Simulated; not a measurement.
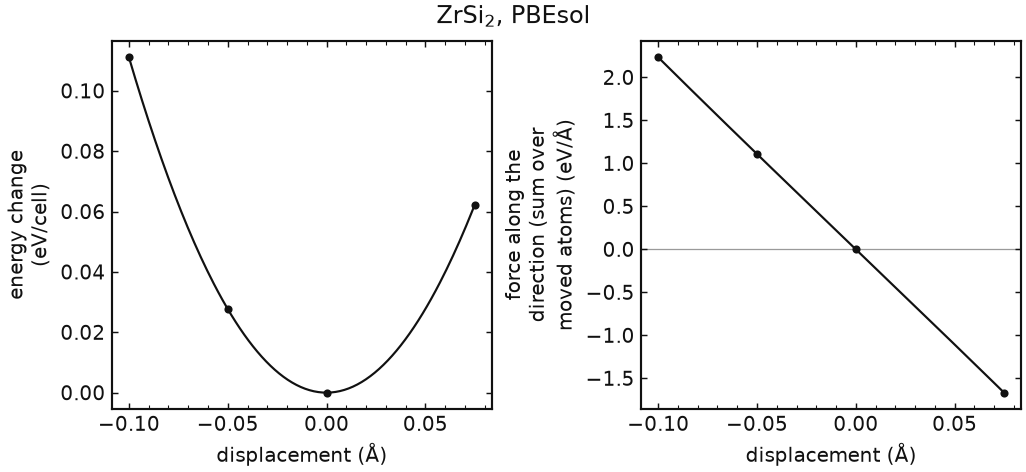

Computed with an electronic-structure code: all atoms of one element of a crystal moved along a line, all else fixed, by plane-wave density functional theory with PAW datasets, free energies less that of the undisturbed cell; scalar-relativistic. Level: PBEsol, no spin polarisation.

wave cutoff 420 eV; k mesh 14×14×14; occupations Gaussian; smearing width 0.15 eV; k shift (0, 0, 0) (mesh steps); start relaxed; moved element Si; direction (0.7071, −0.7071, 0) (Cartesian unit vector).

Structure:
```
CELL_PARAMETERS angstrom
1.83713 -7.28295 0.00000
1.83713 7.28295 0.00000
0.00000 0.00000 3.65677
ATOMIC_POSITIONS crystal
Zr 0.89528 0.10472 0.75000
Zr 0.10472 0.89528 0.25000
Si 0.55396 0.44604 0.75000
Si 0.44604 0.55396 0.25000
Si 0.25023 0.74977 0.75000
Si 0.74977 0.25023 0.25000
```

Caption: Energy change and force along the direction (sum over moved atoms) against displacement for ZrSi₂, space group Cmcm (No. 63).

The energy rises on both sides of the starting structure, which is therefore the lowest of these points. The energy change is 0.1111 eV/cell at displacement −0.100 Å and 0.0623 eV/cell at 0.075 Å; the lowest computed point is at displacement 0.000 Å (0.0000 eV/cell), and no other minimum shows. The force along the direction (sum over moved atoms) falls from 2.23 eV/Å at displacement −0.100 Å to −1.67 eV/Å at 0.075 Å, and changes sign near 0.000 Å.

Time and hardware: 4 of the runs behind this (PBEsol single point; inputs of 6 atoms) took 68 s to 2.5 min of wall time each, on one thread of Intel Xeon at 2.7 GHz. Launch command: `dft run input.yaml --threads 1 --pin off --max-ram 2560MiB --backend cpu --events-out ev --progress --plain --runs-dir out`. The hosts were shared, so the times are rough. The program was a development build.
